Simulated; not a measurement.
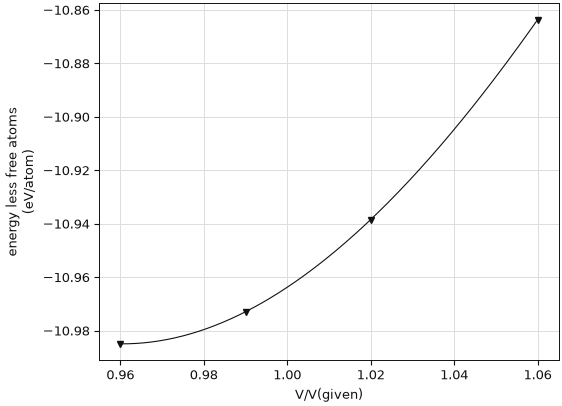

The figure shows the energy less free atoms against V/V(given).

Method: periodic Kohn-Sham DFT of a crystal at fixed atoms, scaled to the stated factor times the given cell; pressure positive in compression, energy less spherical unpolarised free atoms. Level: LDA.

Question: For which of these solids was it computed?
A. WN₂, R-3m (No. 166), 13.2 Å³/atom
B. NbPd₃, I4/mmm (No. 139), 14.9 Å³/atom
C. NbRu₃, Pm-3m (No. 221), 14.6 Å³/atom

Answer: C, NbRu₃: energy less free atoms from −10.9849 eV/atom to −10.8636 eV/atom. The others give: NbPd₃, energy less free atoms from −7.1058 eV/atom to −7.0702 eV/atom; WN₂, energy less free atoms from −7.5416 eV/atom to −7.3054 eV/atom.

For NbPd₃, limits of the calculation: the atomic fractions, and in a volume scan the shape, are frozen while scaling, which makes layered, chain and framework solids too stiff.

For WN₂, limits of the calculation: cell far from its zero-pressure volume; no spin-orbit coupling on heavy atoms; the volumes run don't bracket the minimum of the energy, so any equilibrium value is extrapolated; the atomic fractions, and in a volume scan the shape, are frozen while scaling, which makes layered, chain and framework solids too stiff.

Cost: 12 timed runs behind this (inputs of 3 to 4 atoms) needed 82 s to 9.3 min of wall time each (median 4.2 min), on one thread of Arm Neoverse V1 or Arm Neoverse V2. Launch command: `dft run input.yaml --threads 1 --pin off --max-ram 4096MiB --backend cpu --events-out ev --progress --plain --runs-dir out`. The hosts were shared, and the program was a development build.
